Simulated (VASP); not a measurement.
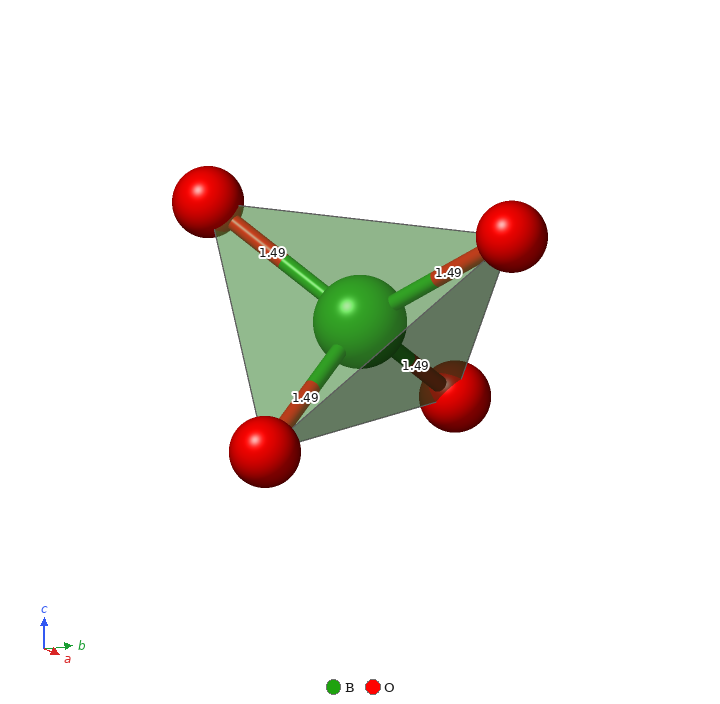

The BO4 unit about B in BAsO₄. Origin: an entry of the Crystallography Open Database, as set up for an electronic-structure calculation.

BAsO4, space group I-4 (No. 82), a = 4.458 Å, b = 4.458 Å, c = 6.796 Å, α = 90.00°, β = 90.00°, γ = 90.00°

| site | Wyckoff | x | y | z |
| --- | --- | --- | --- | --- |
| As | 2a | 0.0000 | 0.0000 | 0.0000 |
| O | 8g | 0.2400 | 0.6600 | 0.3600 |
| B | 2c | 0.0000 | 0.5000 | 0.2500 |

Question: Give the distortion indices.

Answer: It is closest to the tetrahedron.

```json
{"measure": "mean bond length", "value": "1.487 Å"}
{"measure": "bond-length distortion index (Baur)", "value": "0.000"}
{"measure": "effective coordination number (Hoppe)", "value": "4.00"}
{"measure": "shape measure against the tetrahedron", "value": "0.79"}
{"measure": "shape measure against the see-saw", "value": "6.85"}
{"measure": "centre off the ligands' centroid by", "value": "0.00 Å"}
{"measure": "polyhedral volume", "value": "1.65 Å³"}
{"measure": "quadratic elongation", "value": "1.016"}
{"measure": "bond-angle variance", "value": "60.2 deg²"}
{"measure": "τ4", "value": "0.86"}
```

Run time: the PBE single point behind this (6 atoms in its input) took 5.2 min (wall time) on one MPI rank of AMD EPYC 7R43 (Zen 3). Command: `mpirun -np 1 vasp_std > vasp.out`. The host was shared, so the time is rough.
